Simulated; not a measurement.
Consider Ti (slab).

```
CELL_PARAMETERS angstrom
5.87692 0.00000 0.00000
-2.93846 5.08956 0.00000
0.00000 0.00000 23.97595
ATOMIC_POSITIONS crystal
Ti 0.33333 0.16667 0.35452
Ti 0.33333 0.66667 0.35452
Ti 0.83333 0.16667 0.35452
Ti 0.83333 0.66667 0.35452
Ti 0.16667 0.33333 0.45151
Ti 0.16667 0.83333 0.45151
Ti 0.66667 0.33333 0.45151
Ti 0.66667 0.83333 0.45151
Ti 0.33333 0.16667 0.55234
Ti 0.33333 0.66667 0.55234
Ti 0.83333 0.16667 0.55234
Ti 0.83333 0.66667 0.55234
Ti 0.16667 0.33333 0.64255
Ti 0.16667 0.83333 0.64255
Ti 0.66667 0.33333 0.64255
Ti 0.66667 0.83333 0.64255
```

Relaxed with some atoms held in place (force components of up to 0.6 eV/Å remain on those); computed without spin polarisation.

Method: DFT PBE, scalar-relativistic, plane waves, PAW.

Question: Predict the valence pseudo-density and electron localisation function between the atoms.

Answer: Ti–Ti (2.75 Å): the density is about 0.23 e/Å³ at the midpoint; the ELF is about 0.20 at the midpoint (no shared electron pair shows on this line).
Ti–Ti (2.88 Å): ρ at the midpoint is about 0.2 e/Å³; the ELF is about 0.25 at the midpoint; no shared electron pair shows on this line.
Ti–Ti (2.95 Å): the density is about 0.18 e/Å³ at the midpoint; the ELF is about 0.25 at the midpoint; no shared electron pair shows on this line.

Question: Metal or insulator at this level of theory?

Answer: It has no gap at the Fermi level in this calculation.

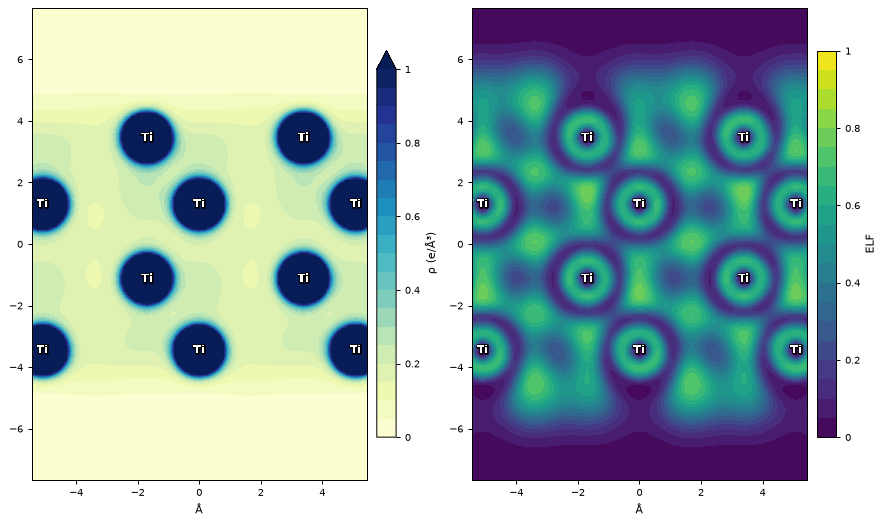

Computed valence pseudo-density and electron localisation function on the (110) plane of the calculation cell, a cut from vacuum to vacuum, in this order. 

In a PAW calculation such maps are meaningful between the atoms, not at the nuclei.

Cost: a run of the PBE relaxation behind this (16 atoms in its input) needed 81 s on 4 threads of Arm Neoverse V2, with a peak memory of 1.9 GiB. Command: `dft run input.yaml --threads 4 --pin off --max-ram 10240MiB --backend cpu --events-out ev --progress --plain --runs-dir out`. The host was shared, so the time is rough. The program was a development build.
